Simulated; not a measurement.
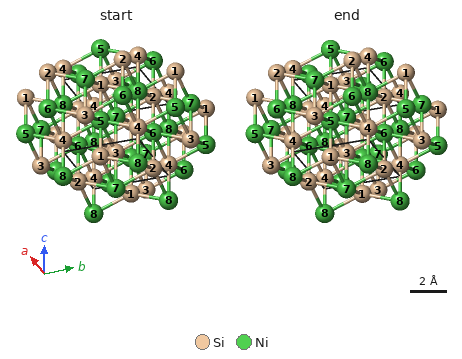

The structure of solid SiNi (set up in Pmmn) before (left) and after (right) a relaxation, at one scale.

A ball-and-stick model of the cell of the calculation, seen from a free direction.

Case: 0 of 4 Ni sites taken by Sr, cell and atoms relaxed.

Theory: DFT PBE, scalar-relativistic, plane waves, PAW. Set-up: plane-wave cutoff 420 eV; k-point mesh 8 × 8 × 6; occupations gaussian; smearing width 0.1 eV; collinear spin; cell and atoms relaxed; force threshold 0.015 eV/Å; at most 60 steps.

Q: Describe what moved and what it gained.

A: The run was cut off at its time limit before it had confirmed the relaxation, so the last structure need not be the relaxed one. Over 4 geometry steps the energy falls by 0.5 meV per atom. The largest force component goes from 0.021 to 0.026 eV/Å. Pressure: 0.03 GPa at the start and 0.00 GPa at the end. The atoms keep their places relative to the cell (all moves are under 0.005 Å). The volume changes by −0.1 %, with a = b 4.467 → 4.473 Å (+0.2 %), c 4.709 → 4.702 Å (−0.2 %), γ 93.7° → 95.6°. Among the contacts that change: Si1–Ni5 2.359 → 2.354 Å. The space group stays Pmmn (No. 59). The program noted that the starting moments weren't kept. The run took 7.5 min on 1 thread of Arm Neoverse V2 (shared host), peak memory 0.82 GiB.
